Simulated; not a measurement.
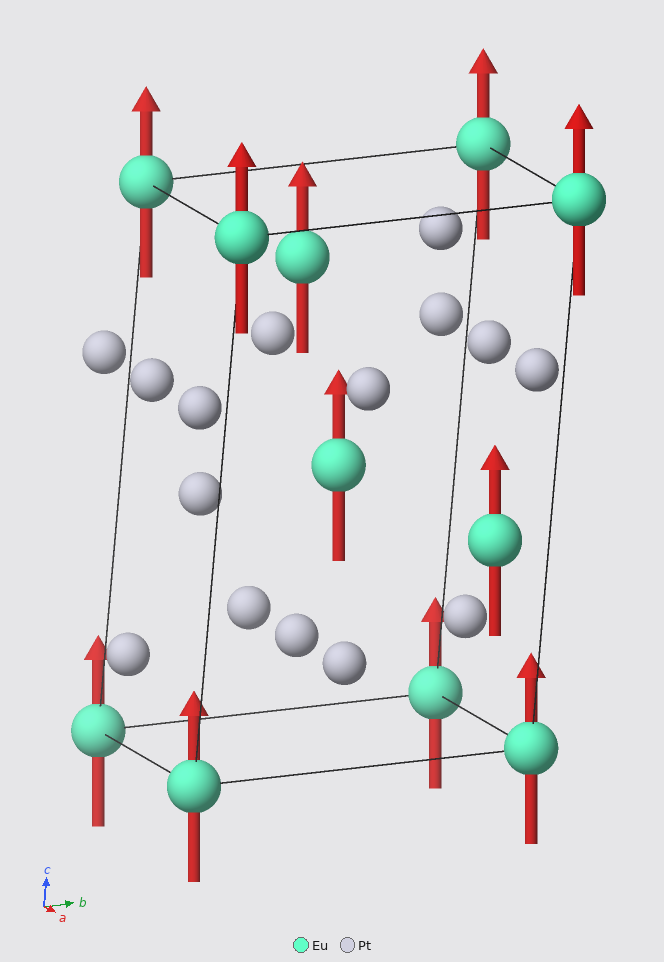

Spheres-only representation of a periodic structure, projected slightly off an axis. Thin lines show the cell (the run's own, in a reduced setting), with boundary atoms drawn in all their periodic places. Arrows are the site magnetic moments above 0.25 μB; longer means larger, and red and blue are up and down (without spin-orbit coupling the axis itself is arbitrary).

This is the lowest state found for EuPt2. All computed values are from the program, DFT, PAW plane waves, PBE. Settings: E_cut = 420 eV, k-points about 0.36 Å⁻¹ apart, Fermi-Dirac smearing of 0.1 eV, collinear spins.

### Describe the magnetic state.

Ferromagnetic (within this cell). Site moments: 4 Eu +6.7 μB. The net spin moment of the whole cell is 27.3 μB, including what lies between the atoms and on sites without an arrow.

Provenance: a structure as deposited in the Crystallography Open Database, scaled to 99.1 % of the listed volume; not relaxed. A calculation with the program used it as input.

At this level of theory the cell isn't at rest (compressed, at 11 GPa), so its distances can differ from those at equilibrium, the more so the softer the solid, and its magnetic state may change on relaxation.

Cost: the run behind this (12 atoms in its input) took 64 s (wall time) on 2 threads (processor not recorded). The program was a development build.
